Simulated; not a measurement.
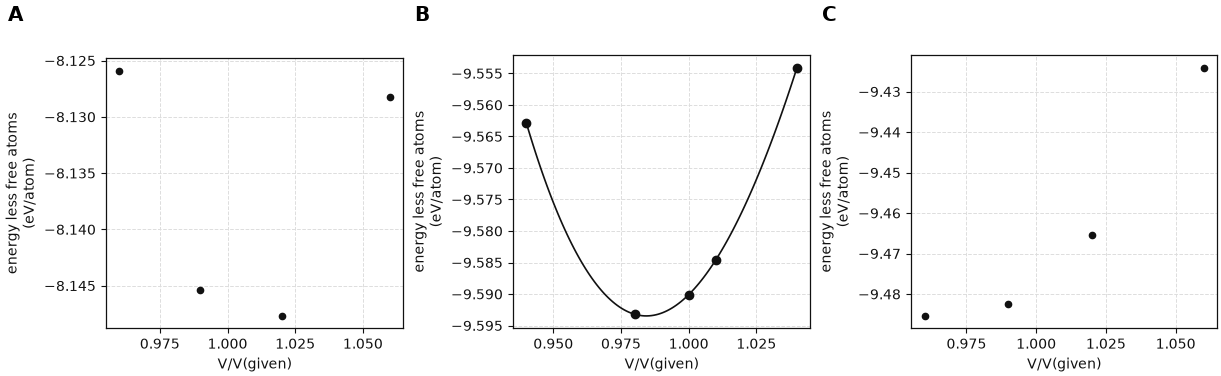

Each panel shows the energy less free atoms against V/V(given) for one of these solids: MoS₂, R3m (No. 160), 17.7 Å³/atom; PIr₂, Fm-3m (No. 225), 14.1 Å³/atom; TiO₂, P4_2/mnm (No. 136), 10.4 Å³/atom.

Method: periodic Kohn-Sham DFT of a crystal at fixed atoms, scaled to the stated factor times the given cell; pressure positive in compression, energy less spherical unpolarised free atoms. Level: LDA.

Question: Match the panels to the solids.

Answer: A is MoS₂ (energy less free atoms from −8.1477 eV/atom to −8.1259 eV/atom); B is PIr₂ (energy less free atoms from −9.5932 eV/atom to −9.5541 eV/atom, V0 13.91 Å³/atom, B0 317 GPa); C is TiO₂ (energy less free atoms from −9.4854 eV/atom to −9.4241 eV/atom).

For MoS₂, limits of the calculation: the atomic fractions, and in a volume scan the shape, are frozen while scaling, which makes layered, chain and framework solids too stiff.

For PIr₂, limits of the calculation: no spin-orbit coupling on heavy atoms.

For TiO₂, limits of the calculation: the atomic fractions, and in a volume scan the shape, are frozen while scaling, which makes layered, chain and framework solids too stiff.

Time and hardware: 13 timed runs behind this (inputs of 3 to 6 atoms) took 44 s to 3.2 min of wall time each (median 67 s), on 1 to 2 threads of various AMD EPYC, Arm Neoverse and Intel Xeon processors. The hosts were shared with other jobs. The program was a development build.
